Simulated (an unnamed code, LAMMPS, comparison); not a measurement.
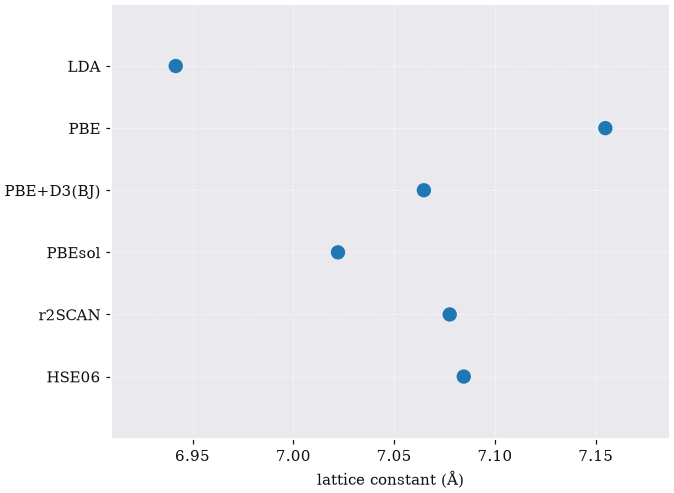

The plot gives the lattice constant c (P6_3mc, standard setting) of CdSe (wurtzite), space group P6_3mc (No. 186) by several levels of theory; the measured value is left out.

How it was computed, with the unnamed code: density functional and related methods for the ideal system with static nuclei, beside a published experiment.

The measurement: X-ray total scattering PDF refinement; bulk CdSe powder, reprocessed earlier synchrotron data.

Settings: LDA: 420 eV, k mesh 9×9×6, own relaxed cell; PBE: 420 eV, k mesh 9×9×6, own relaxed cell; PBE+D3(BJ): 420 eV, k mesh 9×9×6, own relaxed cell; PBEsol: 420 eV, k mesh 9×9×6, own relaxed cell; r2SCAN: 500 eV, k mesh 9×9×4, own relaxed cell; HSE06: 420 eV, k mesh 6×6×2, own relaxed cell.

### What does the experiment give, and which level comes nearest?

The measured value is 7.0113 Å. Nearest: PBEsol. From nearest to farthest: PBEsol 7.022 (+0.2 %); PBE+D3(BJ) 7.065 (+0.8 %); r2SCAN 7.078 (+0.9 %); LDA 6.942 (−1.0 %); HSE06 7.085 (+1.0 %); PBE 7.155 (+2.0 %) (values in Å). The measurement lies within the span of the levels: LDA falls short and PBE overshoots, the usual pattern of over- and underbinding.

Keep in mind: about the measurement: bulk sample; PDF refinement value without reported uncertainty; measurement temperature not stated in passage; about the measurement and the calculation: same hexagonal c of wurtzite CdSe; measured on bulk powder at an unstated temperature, computed with static nuclei; runs made as convergence tests (coarser mesh, lower cutoff, thinner slab) are left out here.

Notes kept with the whole set of runs made for this paper; some concern runs or levels that aren't shown here:
- Warning in the output of PBE, cutoff lowered to 240 eV probe on 6×6×4, PBE, cutoff lowered to 240 eV relax on 9×9×4, PBE, cutoff lowered to 240 eV relax on 9×9×6, PBE, cutoff lowered to 240 eV tight on 9×9×6: Warning: basis.ecutwfc = 240 eV is below the records' recommended 420 eV, and the density's cutoff is lower with it unless basis.ecutrho_ratio is high enough to keep the records' density cutoff: compare with a run at a higher cutoff
- Levels with a program named in square brackets are cheap methods (force fields, semi-empirical and tight-binding models, small bases), run as shipped; force fields were fitted by their makers to measured properties of such substances, so their agreement is no prediction.
- The levels marked 'coarse k mesh' or 'cutoff lowered' are unconverged on purpose, to show what the saving costs.
- The runs used are flagged as follows: the cutoff lies below the one recommended for the datasets (PBE, cutoff lowered to 240 eV probe on 6×6×4, PBE, cutoff lowered to 240 eV relax on 9×9×4, PBE, cutoff lowered to 240 eV relax on 9×9×6, PBE, cutoff lowered to 240 eV tight on 9×9×6).
- A check of the database entry that serves as start cell says: inner coordinate of an old entry. It is no reference to that extent; relaxed levels don't depend on it.
- Finished on this crystal but giving none of the quantities compared: PBEsol+SOC, G0W0 on PBE, HSE06+SOC, LC-wPBE.
- A G0W0 on PBE run 'gw' ended as timeout; a repeat with other settings finished and is the one used.

Time and hardware: 19 of the runs behind this (inputs of 4 atoms), on 1 to 4 threads of various AMD EPYC, Arm Neoverse and Intel Xeon processors. Among them: PBEsol single point in the unnamed code, 1 s on 4 threads; PBE single point in the unnamed code (2 runs), 4 to 7.8 s each on one thread; PBEsol cell relaxation in the unnamed code (2 runs), 6.3 to 9.9 s each on 4 threads; r2SCAN cell relaxation in the unnamed code, 24 s on 4 threads; PBE cell relaxation in the unnamed code (7 runs), 15 s to 8 min each on 1 to 2 threads; PBE+D3(BJ) cell relaxation in the unnamed code, 61 s on 2 threads. The times give a sense of scale, and aren't a controlled comparison. The hosts were shared, and the unnamed code was a development build.
